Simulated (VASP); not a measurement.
**What a change does: geometry relaxation on WO3**

System: WO3 (P4/nmm, 8 atoms in the cell).
Method of run 1: Kohn-Sham DFT of a periodic cell, revPBE with D3, VASP PAW PBE potentials, recommended, no spin polarisation (VASP 6.6.1).

The structure derives from an entry of the Crystallography Open Database. 

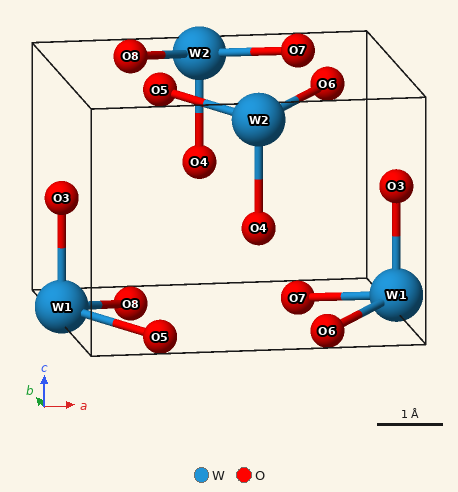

The structure as given in the input (ball-and-stick view of the cell of the calculation, seen slightly off an axis; atoms are numbered from 1 in the order of the input). Near neighbours in the crystal (not all of them lie inside the picture): W has 6 O at 1.73 to 2.21 Å; O has 2 W at 1.73 to 2.21 Å.

**INCAR, run 1**
```
ALGO     = Fast           # electronic algorithm
EDIFF    = 1E-7           # SCF threshold, eV
EDIFFG   = -0.01          # ionic threshold
ENCUT    = 600            # plane-wave cutoff, eV
GGA      = RE             # functional
IBRION   = 2              # ionic algorithm
ISIF     = 3              # what is computed and relaxed
ISMEAR   = -1             # smearing method
IVDW     = 11             # dispersion correction
LASPH    = T              # aspherical terms in the spheres
LCHARG   = F              # write CHGCAR
LREAL    = F              # projectors in reciprocal space
LWAVE    = F              # write WAVECAR
NELM     = 60             # most SCF steps
NSW      = 40             # ionic steps
PREC     = Accurate       # precision mode
SIGMA    = 0.05           # smearing width, eV
```

**KPOINTS, run 1**
```
k-points
0
Gamma
  5 5 7
```

**POSCAR, run 1**
```
WO3
1.0
    5.3031000000      0.0000000000      0.0000000000
    0.0000000000      5.3031000000      0.0000000000
    0.0000000000      0.0000000000      3.9348000000
W O
2 6
Direct
    0.0000000000      0.5000000000      0.0664000000
    0.5000000000      0.0000000000      0.9336000000
    0.0000000000      0.5000000000      0.5060000000
    0.5000000000      0.0000000000      0.4940000000
    0.2500000000      0.2500000000      0.0000000000
    0.7500000000      0.2500000000      0.0000000000
    0.7500000000      0.7500000000      0.0000000000
    0.2500000000      0.7500000000      0.0000000000
```

Launched with:
```bash
cat potpaw_PBE.64/W_sv/POTCAR potpaw_PBE.64/O/POTCAR > POTCAR
mpirun -np 1 vasp_std > vasp.out
```

Hardware: 1 thread of Intel Xeon (Granite Rapids), 176 GiB of memory available, shared host.

**OSZICAR and lines of OUTCAR (run 1)**
```
N       E                     dE             d eps       ncg     rms          rms(c)
DAV:   1     0.771460384771E+03    0.77146E+03   -0.40542E+04  1920   0.194E+03
DAV:   2    -0.274644607648E+02   -0.79892E+03   -0.77188E+03  2192   0.534E+02
DAV:   3    -0.865148057204E+02   -0.59050E+02   -0.58571E+02  2076   0.149E+02
DAV:   4    -0.877681439636E+02   -0.12533E+01   -0.12493E+01  2100   0.235E+01
DAV:   5    -0.877942195912E+02   -0.26076E-01   -0.26068E-01  2022   0.338E+00    0.723E+01
RMM:   6    -0.698972278193E+02    0.17897E+02   -0.78552E+01  2108   0.441E+01    0.202E+01
RMM:   7    -0.698547225694E+02    0.42505E-01   -0.63987E+00  2081   0.129E+01    0.134E+01
[...]
  23 F= -.72195080E+02 E0= -.72195013E+02  d E =-.383803E-04
       N       E                     dE             d eps       ncg     rms          rms(c)
DAV:   1    -0.701388107940E+02    0.15434E-03   -0.10234E-03  1912   0.201E-01    0.229E-02
RMM:   2    -0.701388040496E+02    0.67444E-05   -0.34013E-05  2031   0.351E-02    0.972E-03
RMM:   3    -0.701388027373E+02    0.13123E-05   -0.89537E-06  1975   0.178E-02    0.496E-03
RMM:   4    -0.701388025891E+02    0.14823E-06   -0.17887E-06  2006   0.795E-03    0.501E-03
RMM:   5    -0.701388027544E+02   -0.16530E-06   -0.34629E-07  1324   0.352E-03    0.177E-03
RMM:   6    -0.701388028575E+02   -0.10311E-06   -0.85996E-08  1032   0.188E-03    0.213E-04
RMM:   7    -0.701388028655E+02   -0.80154E-08   -0.27708E-08  1020   0.102E-03
  24 F= -.72195090E+02 E0= -.72195023E+02  d E =-.988305E-05
[... from OUTCAR:]
  energy without entropy =      -70.13866954  energy(sigma->0) =      -70.13873620
 E-fermi :   1.8649     XC(G=0):  -9.2414     alpha+bet : -8.9553
  external pressure =       -0.30 kB  Pullay stress =        0.00 kB
  free  energy   TOTEN  =       -72.1950896861 eV
  energy  without entropy=      -72.1949563604  energy(sigma->0) =      -72.19502302
```

For run 2 the input was changed thus:
```diff
-ALGO     = Fast           # electronic algorithm
-EDIFF    = 1E-7           # SCF threshold, eV
-EDIFFG   = -0.01          # ionic threshold
+ALGO     = Normal         # electronic algorithm
+EDIFF    = 1E-6           # SCF threshold, eV
+EDIFFG   = -0.005         # ionic threshold
-IVDW     = 11             # dispersion correction
+IVDW     = 13             # dispersion correction
-NSW      = 40             # ionic steps
+NSW      = 60             # ionic steps
```

How does run 2 compare with run 1?

The total energies belong to different models, so their difference says nothing on which is more stable or more accurate. The volume per atom goes from 14.34 to 14.13 Å³. The SCF takes 89 iterations over all geometry steps against 243. On the same kind of shared host run 2 took about 0.38 times as long.

**OSZICAR and lines of OUTCAR (run 2)**
```
N       E                     dE             d eps       ncg     rms          rms(c)
DAV:   1     0.771460384771E+03    0.77146E+03   -0.40542E+04  1920   0.194E+03
DAV:   2    -0.274644607648E+02   -0.79892E+03   -0.77188E+03  2192   0.534E+02
DAV:   3    -0.865148057204E+02   -0.59050E+02   -0.58571E+02  2076   0.149E+02
DAV:   4    -0.877681439636E+02   -0.12533E+01   -0.12493E+01  2100   0.235E+01
DAV:   5    -0.877942195912E+02   -0.26076E-01   -0.26068E-01  2022   0.338E+00    0.723E+01
DAV:   6    -0.706909839125E+02    0.17103E+02   -0.89106E+01  2168   0.639E+01    0.180E+01
DAV:   7    -0.701982518817E+02    0.49273E+00   -0.81579E+00  1976   0.187E+01    0.167E+01
[...]
DAV:   5    -0.701096775513E+02    0.39831E-05   -0.22768E-05  2218   0.324E-02    0.262E-02
DAV:   6    -0.701096773178E+02    0.23349E-06   -0.39055E-06  1638   0.141E-02
  12 F= -.72959145E+02 E0= -.72959089E+02  d E =-.174724E-03
       N       E                     dE             d eps       ncg     rms          rms(c)
DAV:   1    -0.701106148805E+02   -0.93733E-03   -0.19374E-02  1888   0.811E-01    0.596E-02
DAV:   2    -0.701105695872E+02    0.45293E-04   -0.54873E-04  2014   0.153E-01    0.336E-02
DAV:   3    -0.701105531747E+02    0.16413E-04   -0.53499E-05  2032   0.411E-02    0.189E-02
DAV:   4    -0.701105470230E+02    0.61517E-05   -0.10875E-05  1936   0.252E-02    0.168E-02
DAV:   5    -0.701105461271E+02    0.89592E-06   -0.21254E-06  1310   0.105E-02
  13 F= -.72959155E+02 E0= -.72959100E+02  d E =-.185346E-03
[... from OUTCAR:]
  energy without entropy =      -70.11043530  energy(sigma->0) =      -70.11049071
 E-fermi :   1.9693     XC(G=0):  -9.3125     alpha+bet : -9.0854
  external pressure =        0.37 kB  Pullay stress =        0.00 kB
  free  energy   TOTEN  =       -72.9591553038 eV
  energy  without entropy=      -72.9590444781  energy(sigma->0) =      -72.95909989
```

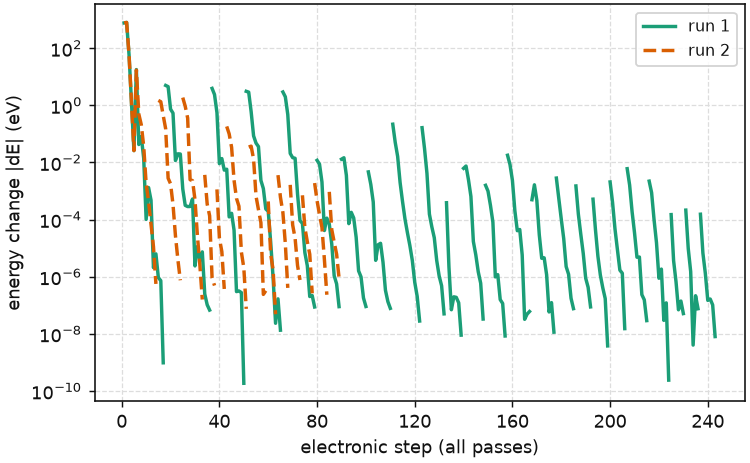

Convergence of the two runs: energy change |dE| against the electronic step. A break in a curve parts two SCF passes. Run 1 takes 243 steps in all, and run 2 takes 89.

**The two runs side by side**

| quantity | run 1 | run 2 |
| --- | --- | --- |
| outcome | converged | converged |
| free energy per atom (eV) | −9.0244 | −9.1199 |
| gap on the mesh (eV) | 0.61 | 0.62 |
| pressure (GPa) | −0.03 | 0.04 |
| volume per atom (Å³) | 14.34 | 14.13 |
| largest force (eV/Å) | 0.008 | 0.005 |
| SCF iterations | 243 | 89 |
| irreducible k-points | 24 | 24 |

For both runs: Spin–orbit coupling is left out, which matters for W.

Wall times with 8 atoms in the input: revPBE+D4 cell relaxation, 5.2 min; revPBE+D3 cell relaxation, 14 min. They ran on one MPI rank of Intel Xeon 6975P-C (Granite Rapids). Each time covers all that its run computed. The machines were shared with other jobs, which can slow a run.
